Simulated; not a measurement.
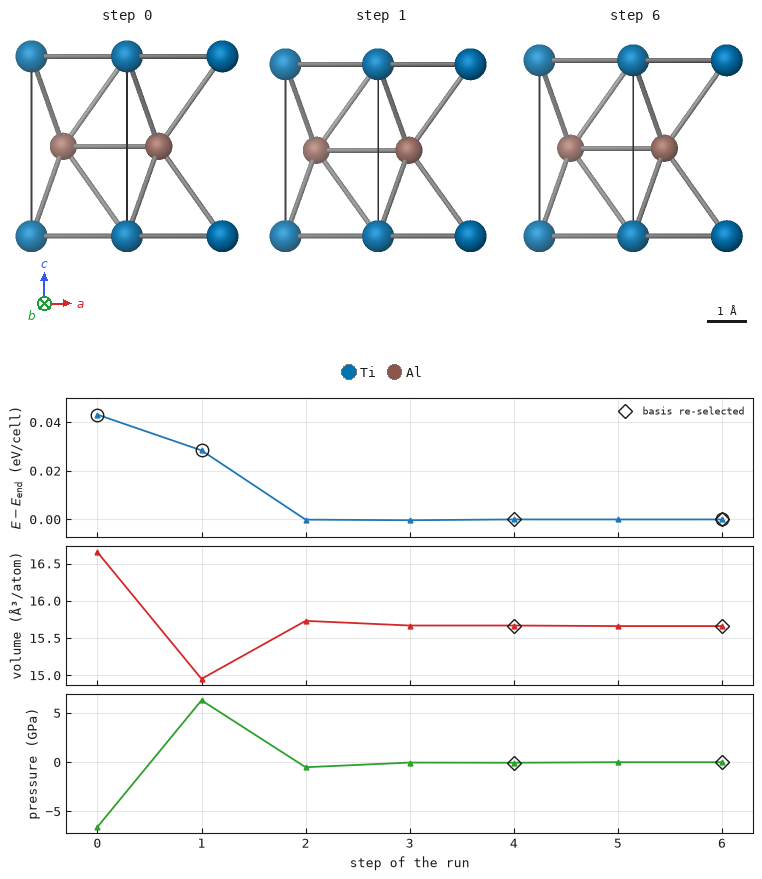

Frames of a relaxation of crystalline TiAl (set up in P-6m2), marked on the history of the run. Style: ball-and-stick. Shown: the cell of the calculation, repeated 2 × 1 × 1 with one cell outlined, along the b axis.

The run lets cell and atoms move.

Level of theory: Kohn-Sham DFT of a periodic cell, PBEsol with D3(BJ)-ATM, built-in PAW.

Input file:
```yaml
crystal:
  lattice:
    - [2.8672622327, 0.0, 0.0]
    - [-1.4336311163, 2.4831219328, 0.0]
    - [0.0, 0.0, 4.678083]
  atoms:
    - { symbol: Ti, position: [0.0, 0.0, 0.0] }
    - { symbol: Al, position: [0.3333333333, 0.6666666667, 0.5] }
hamiltonian:
  xc: pbesol
  pseudopotentials: { kind: paw }
  dispersion: d3bjatm
kpoints:
  mp_grid: { grid: [11, 11, 6] }
scf:
  occupations: { method: fermi_dirac, width: 0.05 }
output:
  forces: true
  stress: true
  eigenvalues: true
relax:
  f_tol: 0.01
  max_steps: 40
  cell: { stress_tol: 0.05 }
```

Run as
```bash
dft run input.yaml --threads 2 --pin off --max-ram 5632MiB --backend cpu --events-out ev --progress --plain --runs-dir out
```

What happens along the run?

Answer. Over 4 accepted moves (6 points after the start) the energy falls by 43.1 meV per cell of the calculation. All forces vanish by symmetry, so only the cell relaxes. Pressure: −6.59 GPa at the start and 0.00 GPa at the end. The SCF was repeated twice at an unchanged geometry on a basis and grid sized afresh for the cell, which shifted the energy by 0.3 meV per cell of the calculation at most. The atoms keep their places relative to the cell (all moves are under 0.005 Å). The drawn cell changes as follows: a = b 2.867 → 2.812 Å (−1.9 %), c 4.678 → 4.575 Å (−2.2 %); the volume changes by −6.0 %. Near-neighbour distances that change, for instance: Al–Ti 2.866 → 2.805 Å, Al–Al 2.867 → 2.812 Å, Ti–Ti 2.867 → 2.812 Å. The space group stays P-6m2 (No. 187). Energy changes below include the shifts from bases selected anew. From step 0 to 1: volume −10.2 %, energy −14.7 meV per cell of the calculation. From step 1 to 6: volume +4.7 %, energy −28.4 meV per cell of the calculation.

| step | E − E(0), meV/atom | pressure, GPa | volume, Å³/atom | note |
| --- | --- | --- | --- | --- |
| 0 | 0.00 | -6.59 | 16.653 |  |
| 1 | -7.36 | 6.29 | 14.953 |  |
| 2 | -21.61 | -0.51 | 15.732 |  |
| 3 | -21.73 | -0.04 | 15.669 |  |
| 4 | -21.57 | -0.05 | 15.669 | same geometry, new basis |
| 5 | -21.58 | 0.00 | 15.662 |  |
| 6 | -21.57 | 0.00 | 15.662 | same geometry, new basis |

Cost: the run behind this (2 atoms in its input) took 9.3 s (wall time) on 2 threads of AMD EPYC 7R13 (Zen 3), with a peak memory of 0.38 GiB. The host was shared, and the program was a development build.
